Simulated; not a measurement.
# ZnCdSe2: which structure is lowest, part 4 of 4

Aim: relax 3 candidate structures of ZnCdSe2 by the same steps and rank them by energy.

DFT PBE, scalar-relativistic, plane waves, PAW. The steps go on from the part before.

## Step 11: Full relaxation (candidate C)

Input file input.yaml:

```yaml
crystal:
  lattice:
    - [4.2249685155, 0.0, 0.0]
    - [-2.1124842577, 3.6589300646, 0.0]
    - [0.0, 0.0, 6.925334]
  atoms:
    - { symbol: Zn, position: [0.0, 0.0, 0.000126] }
    - { symbol: Cd, position: [0.66666667, 0.33333333, 0.497138] }
    - { symbol: Se, position: [0.66666667, 0.33333333, 0.10854] }
    - { symbol: Se, position: [0.0, 0.0, 0.642196] }
basis:
  ecutwfc: 420
kpoints:
  mp_grid: { grid: [6, 6, 4] }
hamiltonian:
  xc: pbe
scf:
  occupations: { method: gaussian, width: 0.02 }
output:
  forces: true
  stress: true
  eigenvalues: true
relax:
  adjacent_minimum: "off"
  f_tol: 0.01
  max_steps: 80
  cell: { stress_tol: 0.05 }
```

Launch:

```bash
dft run input.yaml --threads 1 --pin off --max-ram 2560MiB --backend cpu --events-out ev --progress --plain --runs-dir out
```

Log:

```text
Warning: RAYON_NUM_THREADS=1 ignored (pool sized by the plan → 1); use --threads N
Engine: dft, aarch64-unknown-linux-gnu
Pseudopotentials: kind: paw
Pseudopotential: Zn, paw, valence charge 12, recommended cutoff 420 eV (normal), Zn.paw
Pseudopotential: Cd, paw, valence charge 20, recommended cutoff 420 eV (normal), Cd.paw
Pseudopotential: Se, paw, valence charge 16, recommended cutoff 420 eV (normal), Se.paw
Functional definition: PBE
  parameter kappa = 0.804
  parameter beta = 0.06672455060314922
  exchange = pbe_x(kappa = kappa, mu = beta*pi^2/3)
  correlation = pbe_c(beta = beta)
Crystal: 4 atoms, lattice volume = 107.058 Å³
Basis set: ecut = 420 eV, 2093 PW (Γ), exchange–correlation on 60×60×96 points (8 copies of the dense FFT grid, shifted against one another)
Bands: 39, of which v1, the nominal top of the filled ones, is band 32 counted from 1 (31 counted from 0)
Symmetry: 6 space group operations
Space group: P3m1 (ITA 156), of the structure as read, at distance tolerance 4.7e-5 Å
k-points: 24 of 144 (time reversal used)
Non-local potential: Zn, projectors of the file, l = 0: 2, l = 1: 2, l = 2: 3, l = 3: 1
Non-local potential: Cd, projectors of the file, l = 0: 3, l = 1: 2, l = 2: 2, l = 3: 1
Non-local potential: Se, projectors of the file, l = 0: 2, l = 1: 2, l = 2: 3, l = 3: 1
PAW form: soft (Blöchl's): semilocal exchange-correlation on the pseudo side does not see the compensation charge
PAW one-centre angular grid: Zn, 590 points (default); XC on 64 Gauss nodes
PAW one-centre angular grid: Cd, 590 points (default); XC on 64 Gauss nodes
PAW one-centre angular grid: Se, 590 points (default); XC on 64 Gauss nodes
Initial density: superposition of atomic densities (neutral atoms: chi_scale 0, normalization atom), corrected by the library's trained network
Initial wavefunctions: pseudopotential atomic-orbital guess
Functional: x = pbe(κ = 0.804, μ = 0.2195149727645171), c = pbe(β = 0.06672455060314922)
SCF iter   1: F=—  HF=-22514.214946 eV  |F-HF|=—  |Δ(HF+E_count)|=         —  Δρ=8.23e-4  dr2=1.47e-3  ethr=1.77e-3  ⟨swp⟩=6.3  Hψ=3607  notcnv=0
preconditioner: auto → Resta (q_TF=auto, 2.504 Å⁻¹)  ε∞=4.6  [insulator: Δε(μ)=0.637 eV  Ē_g=11.417 eV  σ=0.020 eV  W_gap=1.00  n_scr=34 (ndim 8)  ℏωp=21.5 eV  f_vac=0.175  D(μ)=0.00/eV (n_scr^D=0)  ε∞_Penn≈4.6]
SCF iter   2: F=—  HF=-22514.215868 eV  |F-HF|=—  |Δ(HF+E_count)|=   9.22e-4  Δρ=5.14e-4  dr2=4.74e-4  ethr=2.30e-6  ⟨swp⟩=2.0  Hψ=1652  notcnv=0  defer=30
SCF iter   3: F=—  HF=-22514.215936 eV  |F-HF|=—  |Δ(HF+E_count)|=   6.78e-5  Δρ=3.28e-4  dr2=7.87e-5  ethr=7.41e-7  ⟨swp⟩=2.0  Hψ=1371  notcnv=0  defer=30
SCF iter   4: F=—  HF=-22514.215891 eV  |F-HF|=—  |Δ(HF+E_count)|=   4.45e-5  Δρ=1.27e-4  dr2=2.07e-5  ethr=1.23e-7  ⟨swp⟩=2.0  Hψ=1150  notcnv=0  defer=30
SCF iter   5: F=—  HF=-22514.215896 eV  |F-HF|=—  |Δ(HF+E_count)|=   5.08e-6  Δρ=6.31e-5  dr2=6.99e-6  ethr=3.23e-8  ⟨swp⟩=2.0  Hψ=1128  notcnv=0  defer=30
SCF iter   6: F=—  HF=-22514.215903 eV  |F-HF|=—  |Δ(HF+E_count)|=   7.04e-6  Δρ=3.24e-5  dr2=1.42e-6  ethr=1.09e-8  ⟨swp⟩=2.0  Hψ=1401  notcnv=0  defer=30
SCF iter   7: F=—  HF=-22514.215904 eV  |F-HF|=—  |Δ(HF+E_count)|=   1.02e-6  Δρ=8.51e-6  dr2=1.09e-7  ethr=2.21e-9  ⟨swp⟩=2.0  Hψ=1629  notcnv=0  defer=30
SCF iter   8: F=-22514.215905 eV  HF=-22514.215905 eV  |F-HF|=1.23e-8  |Δ(HF+E_count)|=   2.07e-7  Δρ=3.14e-6  dr2=1.29e-8  ethr=1.56e-10  ⟨swp⟩=7.7  Hψ=4163  notcnv=0
SCF 1 converged in 8 iterations: F = -22514.215905 eV  dr2 = 1.29e-8
relax step   1: F+E_penalty+E_count = -22514.21590462 eV  Δ(F+E_penalty+E_count) = +0.000e0 eV  max|allowed force component| = 9.162e-2 eV/Å  Δτ_max = 0.0000 Å  P = -0.270 GPa  Ω = 107.058 Å³  (8 SCF iters, dr2 threshold 1.00e-7 eV, accepted)
Crystal: 4 atoms, lattice volume = 106.298 Å³
Basis set: ecut = 420 eV, 2057 PW (Γ), exchange–correlation on 60×60×96 points (8 copies of the dense FFT grid, shifted against one another)
Initial density: handed on by an earlier stage of this run
Initial wavefunctions: those handed on with the density
iter 1 solved again at ethr=3.50e-6 eV; its pass at ethr=3.10e-3 eV (dr2=2.24e-3 eV) is discarded
SCF iter   1: F=—  HF=-22514.218786 eV  |F-HF|=—  |Δ(HF+E_count)|=         —  Δρ=1.56e-3  dr2=2.39e-3  ethr=3.50e-6  ⟨swp⟩=2.2  Hψ=4386  notcnv=0
preconditioner: auto → Resta (q_TF=auto, 2.507 Å⁻¹)  ε∞=4.6  [insulator: Δε(μ)=0.641 eV  Ē_g=11.443 eV  σ=0.020 eV  W_gap=1.00  n_scr=34 (ndim 8)  ℏωp=21.6 eV  f_vac=0.169  D(μ)=0.00/eV (n_scr^D=0)  ε∞_Penn≈4.6]
SCF iter   2: F=—  HF=-22514.218090 eV  |F-HF|=—  |Δ(HF+E_count)|=   6.96e-4  Δρ=6.73e-4  dr2=3.82e-4  ethr=3.50e-6  ⟨swp⟩=2.0  Hψ=1436  notcnv=0
SCF iter   3: F=—  HF=-22514.217989 eV  |F-HF|=—  |Δ(HF+E_count)|=   1.01e-4  Δρ=1.49e-4  dr2=3.36e-5  ethr=5.97e-7  ⟨swp⟩=2.0  Hψ=1319  notcnv=0
SCF iter   4: F=—  HF=-22514.217992 eV  |F-HF|=—  |Δ(HF+E_count)|=   2.82e-6  Δρ=6.44e-5  dr2=5.80e-6  ethr=5.25e-8  ⟨swp⟩=2.0  Hψ=1608  notcnv=0
SCF iter   5: F=—  HF=-22514.217991 eV  |F-HF|=—  |Δ(HF+E_count)|=   1.39e-6  Δρ=3.32e-5  dr2=1.16e-6  ethr=9.07e-9  ⟨swp⟩=2.0  Hψ=1604  notcnv=0
SCF iter   6: F=—  HF=-22514.217991 eV  |F-HF|=—  |Δ(HF+E_count)|=   4.00e-7  Δρ=2.28e-5  dr2=4.43e-7  ethr=6.25e-10  ⟨swp⟩=6.0  Hψ=3757  notcnv=0
SCF iter   7: F=-22514.217991 eV  HF=-22514.217991 eV  |F-HF|=6.82e-8  |Δ(HF+E_count)|=   1.68e-8  Δρ=5.39e-6  dr2=4.45e-8  ethr=6.25e-10  ⟨swp⟩=4.9  Hψ=3677  notcnv=0
SCF 2 converged in 7 iterations: F = -22514.217991 eV  dr2 = 4.45e-8
relax step   2: F+E_penalty+E_count = -22514.21799109 eV  Δ(F+E_penalty+E_count) = -2.086e-3 eV  max|allowed force component| = 4.887e-2 eV/Å  Δτ_max = 0.0206 Å  P = +0.022 GPa  Ω = 106.298 Å³  energy of the carried Pulay correction = +1.929e-4 eV  (7 SCF iters, dr2 threshold 4.00e-7 eV, accepted)
Crystal: 4 atoms, lattice volume = 106.342 Å³
iter 1 solved again at ethr=1.54e-7 eV; its pass at ethr=3.10e-3 eV (dr2=9.87e-5 eV) is discarded
SCF iter   1: F=—  HF=-22514.218270 eV  |F-HF|=—  |Δ(HF+E_count)|=         —  Δρ=3.51e-4  dr2=9.77e-5  ethr=1.54e-7  ⟨swp⟩=2.1  Hψ=4269  notcnv=0
preconditioner: auto → Resta (q_TF=auto, 2.507 Å⁻¹)  ε∞=4.6  [insulator: Δε(μ)=0.633 eV  Ē_g=11.436 eV  σ=0.020 eV  W_gap=1.00  n_scr=34 (ndim 8)  ℏωp=21.6 eV  f_vac=0.171  D(μ)=0.00/eV (n_scr^D=0)  ε∞_Penn≈4.6]
SCF iter   2: F=—  HF=-22514.218225 eV  |F-HF|=—  |Δ(HF+E_count)|=   4.48e-5  Δρ=1.57e-4  dr2=1.74e-5  ethr=1.53e-7  ⟨swp⟩=2.8  Hψ=1483  notcnv=0
SCF iter   3: F=—  HF=-22514.218221 eV  |F-HF|=—  |Δ(HF+E_count)|=   3.91e-6  Δρ=4.35e-5  dr2=1.16e-6  ethr=2.73e-8  ⟨swp⟩=2.0  Hψ=1560  notcnv=0
SCF iter   4: F=—  HF=-22514.218221 eV  |F-HF|=—  |Δ(HF+E_count)|=   9.26e-9  Δρ=2.08e-5  dr2=3.59e-7  ethr=2.33e-10  ⟨swp⟩=6.2  Hψ=4109  notcnv=0
SCF iter   5: F=-22514.218221 eV  HF=-22514.218221 eV  |F-HF|=1.37e-8  |Δ(HF+E_count)|=   5.86e-8  Δρ=9.41e-6  dr2=9.42e-8  ethr=2.33e-10  ⟨swp⟩=4.5  Hψ=3217  notcnv=0
SCF 3 converged in 5 iterations: F = -22514.218221 eV  dr2 = 9.42e-8
relax step   3: F+E_penalty+E_count = -22514.21822103 eV  Δ(F+E_penalty+E_count) = -2.299e-4 eV  max|allowed force component| = 1.171e-2 eV/Å  Δτ_max = 0.0045 Å  P = -0.009 GPa  Ω = 106.342 Å³  energy of the carried Pulay correction = +1.816e-4 eV  (5 SCF iters, dr2 threshold 1.49e-7 eV, accepted)
Crystal: 4 atoms, lattice volume = 106.333 Å³
iter 1 solved again at ethr=1.51e-8 eV; its pass at ethr=3.10e-3 eV (dr2=9.64e-6 eV) is discarded
SCF iter   1: F=—  HF=-22514.218252 eV  |F-HF|=—  |Δ(HF+E_count)|=         —  Δρ=8.79e-5  dr2=1.02e-5  ethr=1.51e-8  ⟨swp⟩=2.0  Hψ=3468  notcnv=0
preconditioner: auto → Resta (q_TF=auto, 2.507 Å⁻¹)  ε∞=4.6  [insulator: Δε(μ)=0.634 eV  Ē_g=11.437 eV  σ=0.020 eV  W_gap=1.00  n_scr=34 (ndim 8)  ℏωp=21.6 eV  f_vac=0.171  D(μ)=0.00/eV (n_scr^D=0)  ε∞_Penn≈4.6]
SCF iter   2: F=—  HF=-22514.218245 eV  |F-HF|=—  |Δ(HF+E_count)|=   6.23e-6  Δρ=3.76e-5  dr2=1.38e-6  ethr=1.51e-8  ⟨swp⟩=2.9  Hψ=1453  notcnv=0
SCF iter   3: F=—  HF=-22514.218233 eV  |F-HF|=—  |Δ(HF+E_count)|=   1.26e-5  Δρ=1.46e-5  dr2=1.85e-7  ethr=2.15e-9  ⟨swp⟩=2.0  Hψ=1488  notcnv=0
SCF iter   4: F=—  HF=-22514.218233 eV  |F-HF|=—  |Δ(HF+E_count)|=   4.71e-8  Δρ=5.80e-6  dr2=5.79e-8  ethr=2.89e-10  ⟨swp⟩=2.0  Hψ=1191  notcnv=0
SCF iter   5: F=—  HF=-22514.218233 eV  |F-HF|=—  |Δ(HF+E_count)|=  7.02e-10  Δρ=2.03e-6  dr2=9.06e-9  ethr=9.05e-11  ⟨swp⟩=2.0  Hψ=1200  notcnv=0
SCF iter   6: F=-22514.218233 eV  HF=-22514.218233 eV  |F-HF|=3.64e-11  |Δ(HF+E_count)|=  2.95e-10  Δρ=7.18e-7  dr2=1.09e-9  ethr=1.34e-11  ⟨swp⟩=4.0  Hψ=3161  notcnv=0
SCF 4 converged in 6 iterations: F = -22514.218233 eV  dr2 = 1.09e-9
relax step   4: F+E_penalty+E_count = -22514.21823283 eV  Δ(F+E_penalty+E_count) = -1.180e-5 eV  max|allowed force component| = 2.711e-3 eV/Å  Δτ_max = 0.0011 Å  P = -0.001 GPa  Ω = 106.333 Å³  energy of the carried Pulay correction = +1.840e-4 eV  (6 SCF iters, dr2 threshold 8.57e-9 eV, accepted)
Initial wavefunctions: pseudopotential atomic-orbital guess (no wavefunctions were taken with the density)
iter 1 solved again at ethr=1.03e-7 eV; its pass at ethr=3.10e-3 eV (dr2=6.62e-5 eV) is discarded
SCF iter   1: F=—  HF=-22514.218029 eV  |F-HF|=—  |Δ(HF+E_count)|=         —  Δρ=1.62e-5  dr2=5.31e-8  ethr=1.03e-7  ⟨swp⟩=3.0  Hψ=6064  notcnv=0
preconditioner: auto → Resta (q_TF=auto, 2.507 Å⁻¹)  ε∞=4.6  [insulator: Δε(μ)=0.634 eV  Ē_g=11.437 eV  σ=0.020 eV  W_gap=1.00  n_scr=34 (ndim 8)  ℏωp=21.6 eV  f_vac=0.170  D(μ)=0.00/eV (n_scr^D=0)  ε∞_Penn≈4.6]
SCF iter   2: F=—  HF=-22514.218019 eV  |F-HF|=—  |Δ(HF+E_count)|=   1.03e-5  Δρ=1.31e-5  dr2=7.48e-8  ethr=8.30e-11  ⟨swp⟩=2.0  Hψ=1732  notcnv=0
SCF iter   3: F=—  HF=-22514.218019 eV  |F-HF|=—  |Δ(HF+E_count)|=   1.21e-8  Δρ=3.71e-6  dr2=3.82e-9  ethr=8.30e-11  ⟨swp⟩=2.0  Hψ=1157  notcnv=0
SCF iter   4: F=—  HF=-22514.218019 eV  |F-HF|=—  |Δ(HF+E_count)|=  5.49e-10  Δρ=6.89e-7  dr2=3.54e-10  ethr=5.96e-12  ⟨swp⟩=2.0  Hψ=1368  notcnv=0
SCF iter   5: F=—  HF=-22514.218019 eV  |F-HF|=—  |Δ(HF+E_count)|=  6.18e-11  Δρ=2.76e-7  dr2=5.39e-11  ethr=1.00e-12  ⟨swp⟩=2.5  Hψ=1697  notcnv=0
SCF iter   6: F=-22514.218019 eV  HF=-22514.218019 eV  |F-HF|=0.00e0  |Δ(HF+E_count)|=  1.24e-10  Δρ=8.55e-8  dr2=1.02e-11  ethr=1.00e-12  ⟨swp⟩=4.0  Hψ=3104  notcnv=0
SCF 5 converged in 6 iterations: F = -22514.218019 eV  dr2 = 1.02e-11
relax step   5: F+E_penalty+E_count = -22514.21801892 eV  Δ(F+E_penalty+E_count) = +2.139e-4 eV  max|allowed force component| = 2.697e-3 eV/Å  Δτ_max = 0.0000 Å  P = -0.000 GPa  Ω = 106.333 Å³  stress off target by 5.30e-3 GPa  SCF on the basis re-selected at this cell (its energy is not comparable with the rows above)  (6 SCF iters)
basis re-selected at this cell: Δ(F+E_penalty+E_count) = +2.139e-4 eV, ΔP = +0.000 GPa vs the last step (what re-selecting the basis moved, of the pressure what is left beyond the Pulay correction that the steps carried, after the strain that the cell walked since its last selection, with what the two solves' SCF thresholds leave and, on support functions, any second-order correction that the steps lacked; it is no measure of the basis error at this ecutwfc). This SCF's stress stands 5.30e-3 GPa from its target on what of the cell is left free (relax.cell.stress_tol is 5.00e-2 GPa) and its largest allowed force component is 2.70e-3 eV/Å (relax.f_tol is 1.00e-2 eV/Å): within both
SCF converged after 6 iterations
Free energy (F): -22514.218019 eV
Harris-Foulkes:  -22514.218019 eV  (|F-HF|=0.00e0)
Internal energy: -22514.218019 eV  (E = F + TS)
E sigma→0 (E₀):  -22514.218019 eV
Fermi energy:    6.973607 eV
--- Per-component energies (eV) ---
  E_band       = -1302.680046
  E_kinetic    = 872.010052
  E_local      = -10993.224495  (includes V_loc(G=0)·N_el)
  E_nonlocal   = -542.985662
  E_hartree    = 5165.808918
  E_xc         = -521.347551
  E_vxc        = -468.612489  (∫ρ·V_xc dr)
  E_paw        = -9735.197168  (= ΣΔE_a)
  E_vpaw       = -501.483846  (= ΣTr[D̂ρ^β])
  E_aug_tail   = -0.001513  (compensation charges beyond the density's cutoff)
  E_ewald      = -6759.280600
  E_smearing   = -0.000000  (= −TS)
  E_closure    = 0.000000  (closes the sum)
  Σ components = -22514.218019   (vs F -22514.218019, Δ=0.00e0)
--- Forces (eV/Å), atoms counted from 1 ---
  atom   1  Zn    -0.00000000     0.00000000     0.00269653
  atom   2  Cd     0.00000000    -0.00000000    -0.00016745
  atom   3  Se     0.00000000    -0.00000000    -0.00102081
  atom   4  Se    -0.00000000     0.00000000    -0.00150852
  max |Σ_I F_I| component: 2.49e-7 eV/Å
--- Stress (GPa, compression-positive) ---
       -0.002976       0.000000      -0.000000
        0.000000      -0.002976       0.000000
       -0.000000       0.000000       0.005297
  P = ⅓ Tr σ = -0.0002 GPa (-0.002 kbar)
--- Band table (eV; the first three rows and the last of 24) ---
  k-point 0: bands = ["-94.9712", "-56.0423", "-56.0423", "-56.0365", "-40.2187", "-40.2187", "-40.2127", "-40.2120", "-40.2120", "-39.9681", "-39.9599", "-39.9599", "-39.9415", "-39.9415", "-6.0911", "-5.5317", "-1.1936", "-1.1936", "-1.0030", "-0.8978", "-0.8978", "0.2529", "0.2529", "0.4577", "0.4883", "0.4883", "2.0030", "5.7515", "5.7515", "6.4315", "6.6562", "6.6562", "7.2906", "8.9062", "12.3191", "12.3191", "12.5270", "13.7625", "13.7625"]
  k-point 1: bands = ["-94.9712", "-56.0423", "-56.0423", "-56.0365", "-40.2187", "-40.2187", "-40.2127", "-40.2120", "-40.2120", "-39.9681", "-39.9599", "-39.9599", "-39.9415", "-39.9415", "-6.0315", "-5.5993", "-1.1937", "-1.1937", "-1.0565", "-0.8984", "-0.8984", "0.2531", "0.2531", "0.3557", "0.4882", "0.4882", "2.5452", "5.2343", "5.8340", "5.8340", "6.5537", "6.5537", "8.2556", "9.0961", "12.1020", "12.4006", "12.4006", "13.4931", "13.4931"]
  k-point 2: bands = ["-94.9712", "-56.0423", "-56.0423", "-56.0365", "-40.2187", "-40.2187", "-40.2127", "-40.2120", "-40.2120", "-39.9681", "-39.9599", "-39.9599", "-39.9415", "-39.9415", "-5.9427", "-5.6962", "-1.1939", "-1.1939", "-1.1073", "-0.8991", "-0.8991", "0.2532", "0.2532", "0.2865", "0.4880", "0.4880", "3.6634", "3.8591", "5.9491", "5.9491", "6.4188", "6.4188", "8.6661", "9.4554", "11.8688", "12.5343", "12.5343", "13.1977", "13.1977"]
  k-point 23: bands = ["-94.9712", "-56.0426", "-56.0425", "-56.0365", "-40.2187", "-40.2186", "-40.2127", "-40.2120", "-40.2120", "-39.9680", "-39.9599", "-39.9599", "-39.9415", "-39.9415", "-5.4434", "-5.4290", "-1.1113", "-0.9646", "-0.9487", "-0.9079", "-0.6227", "0.3431", "0.4281", "0.4331", "0.4776", "0.6492", "2.1043", "2.6136", "3.8743", "4.3273", "5.3453", "5.4999", "10.1298", "10.3217", "12.1373", "12.6128", "12.7130", "13.5962", "14.9913"]
--- Relaxed structure (4 steps of the walk, 4 accepted, 1 SCFs on fresh bases) ---
  F+E_penalty+E_count = -22514.21801892 eV   max|allowed force component| = 2.697e-3 eV/Å   (the final SCF, on the basis selected at the relaxed cell)
  cell:  # Å, volume = 106.3331 Å³
    - [4.204503857975292, -2.8727856704237082e-11, -1.5014255833901316e-19]
    - [-2.1022519289627666, 3.641207151330645, 3.0028511667095195e-19]
    - [-2.4610535209599365e-19, 4.262669738382266e-19, 6.945578211611555]
  atoms:
    - { symbol: Zn, position: [-9.251858607474335e-18, -1.852579783763222e-17, 0.0004900065194094103] }
    - { symbol: Cd, position: [0.6666666666666665, 0.3333333333333333, 0.49447588401099446] }
    - { symbol: Se, position: [0.6666666666666665, 0.3333333333333333, 0.10959565028709531] }
    - { symbol: Se, position: [-9.251858607473495e-18, -1.8579085244378887e-17, 0.6434384591825008] }
```

It took 46 s on 1 thread of Arm Neoverse V2, shared host; peak memory 0.4 GiB.

The steps of the relaxation:

```
step  energy from step 1 (eV/cell)  largest force component (eV/Å)  pressure (GPa)  volume (Å³)
   1                        0.0000                          0.0916           -0.27       107.06
   2                       -0.0021                          0.0489            0.02       106.30
   3                       -0.0023                          0.0117           -0.01       106.34
   4                       -0.0023                          0.0027            0.00       106.33
   5                       -0.0021                          0.0027            0.00       106.33
```

Step 1 is the start. Step 5 repeats the geometry before it on a plane-wave basis chosen anew for that cell, so its energy need not be comparable with the rows above.

|  | before | after | change |
| --- | --- | --- | --- |
| a (Å) | 4.225 | 4.205 | -0.5 % |
| b (Å) | 4.225 | 4.205 | -0.5 % |
| c (Å) | 6.925 | 6.946 | +0.3 % |
| volume (Å³/atom) | 26.76 | 26.58 | -0.7 % |
| shortest distance (Å) | 2.479 | 2.480 | 0.0 % |
| space group (0.01 Å) | P3m1 | P3m1 | same |

The run keeps the 6 symmetry operations of the start, so it could not have lowered the symmetry.

## Step 12: Results

This closing draws on all 4 parts.

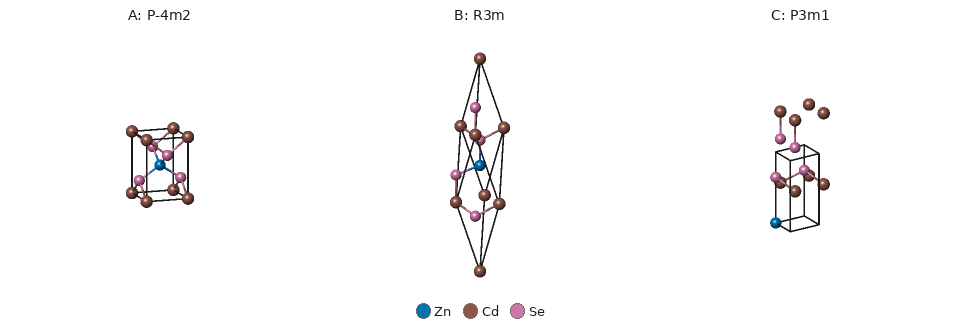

The relaxed structures, one cell each, at one scale.

Formation energies count from the elements, computed with the same settings in runs not shown here.

```
candidate                                                             start  space group at the end  atoms  volume (Å³/atom)  energy above the lowest (meV/atom)  gap on the mesh (eV)  formation energy (eV/atom)
        A  structure listed in a database for this formula (P-4m2, No. 115)                   P-4m2      4             26.50                                 0.0                  0.70                      -0.660
        B    structure listed in a database for this formula (R3m, No. 160)                     R3m      4             26.57                                12.2                  0.61                      -0.647
        C   structure listed in a database for this formula (P3m1, No. 156)                    P3m1      4             26.58                                15.4                  0.63                      -0.644
```

What this shows: The lowest is A, in P-4m2; B follows 12 meV/atom higher. Other structures, not tried here, may lie lower. With -0.66 eV/atom the lowest lies under the elements, which doesn't yet make it stable against other compounds of them.
